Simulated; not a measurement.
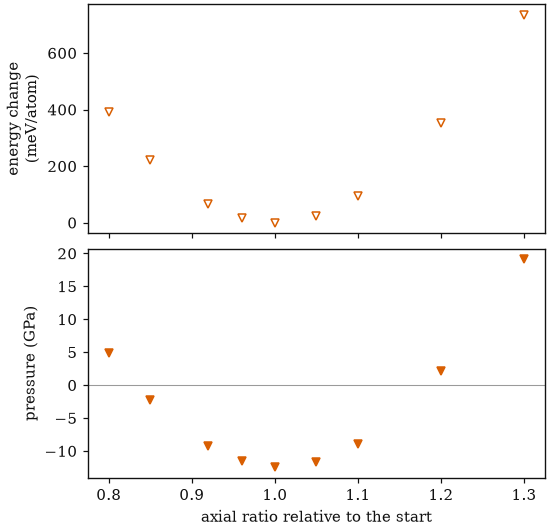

Plotted: energy change and pressure against relative axial ratio for Ir, space group P6_3/mmc (No. 194).

Structure:
```
CELL_PARAMETERS angstrom
2.75138 0.00000 0.00000
-1.37569 2.38276 0.00000
0.00000 0.00000 4.46229
ATOMIC_POSITIONS crystal
Ir 0.66667 0.33333 0.75000
Ir 0.33333 0.66667 0.25000
```

Calculation: deformation of a crystal at fixed volume, lengths along the axis scaled against those across it, fractional coordinates fixed, by plane-wave density functional theory with PAW datasets, free energies less that of the undisturbed cell, pressure positive in compression; scalar-relativistic. Level: PBEsol, no spin polarisation.

```
       setting                              value
   wave cutoff                             420 eV
        k mesh                           24×24×12
   occupations                           Gaussian
smearing width                            0.15 eV
       k shift             (0, 0, 0) (mesh steps)
         start                           as given
          path                              axial
axis direction  (0, 0, 1) (Cartesian unit vector)
```

Question: Where is the energy change lowest, and are there other minima?

Answer: The lowest computed point is at relative axial ratio 1.00 (0 meV/atom), in a single well.

Question: Read off the course of the pressure.

Answer: It goes from 4.9 GPa at relative axial ratio 0.80 to 19.1 GPa at 1.30, not monotonically, with a low of −12.5 GPa at 1.00, and changes sign near 0.83 and 1.18.

Caveats: reference crystal is not relaxed; the atomic fractions, and in a volume scan the shape, are frozen while scaling, which makes layered, chain and framework solids too stiff.

Run times: 9 of the runs behind this (PBEsol single point; inputs of 2 atoms) took 7.7 to 11 s of wall time each (median 8.2 s), on one thread of AMD EPYC 7R13 (Zen 3). Launch command: `dft run input.yaml --threads 1 --pin off --max-ram 2560MiB --backend cpu --events-out ev --progress --plain --runs-dir out`. The hosts were shared with other jobs. The program was a development build.
